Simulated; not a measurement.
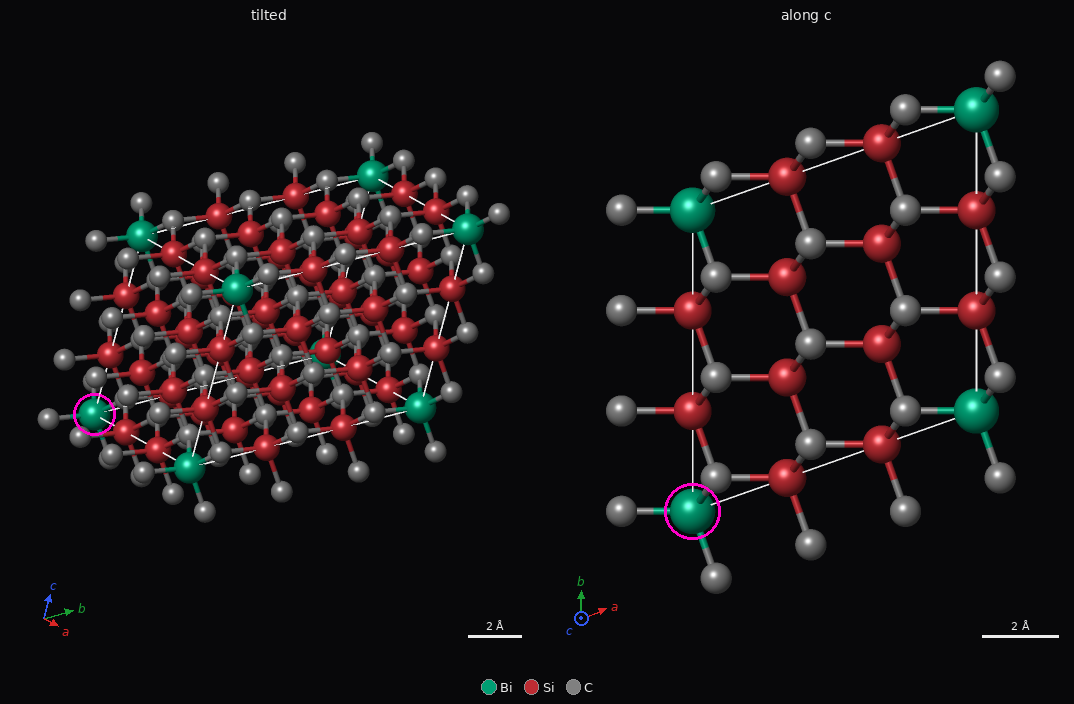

We look at a ball-and-stick model of the crystal slightly off an axis and along the c axis. The lines enclose the simulation cell; boundary atoms appear with their images. Every bond is drawn to its end, so some atoms lie outside the box.

Bond cut-offs: Bi–C up to 2.91 Å, C–Si up to 2.17 Å (cut-off distances).

The composition is Si₂₆BiC₂₇.

Question: Give the coordination environment of Si.

Answer: Four C in a tetrahedral arrangement at about 1.9 Å.

Question: Which atom does the ring mark, and what are its neighbours?

Answer: It is the only bismuth atom in the cell, bonded to four C in a tetrahedral arrangement at about 1.9 Å.

Question: Is the bonded network molecular, chain-like, layered or three-dimensional?

Answer: The bonds build a three-dimensional framework.

Question: What coordination do the elements have?

Answer: Coordination numbers from the bonds drawn: C 4.

Origin of the cell: a structure as deposited in the Crystallography Open Database, repeated into a supercell with a point defect put in. Earlier steps of the study may have refined or changed the cell and positions. The program was used for an electronic-structure calculation on it.

At this level of theory the cell isn't at rest (compressed, at 10 GPa and force components up to 4.7 eV/Å), so its distances can differ from those at equilibrium, the more so the softer the solid.

Run time: the run behind this (54 atoms in its input) took 5.9 min on one thread of Arm Neoverse V1, with a peak memory of 1.4 GiB. Launch command: `dft run input.yaml --threads 1 --pin off --max-ram 3072MiB --backend cpu --events-out ev --progress --plain --runs-dir out`. The host was shared, so the time is rough. The program was a development build.
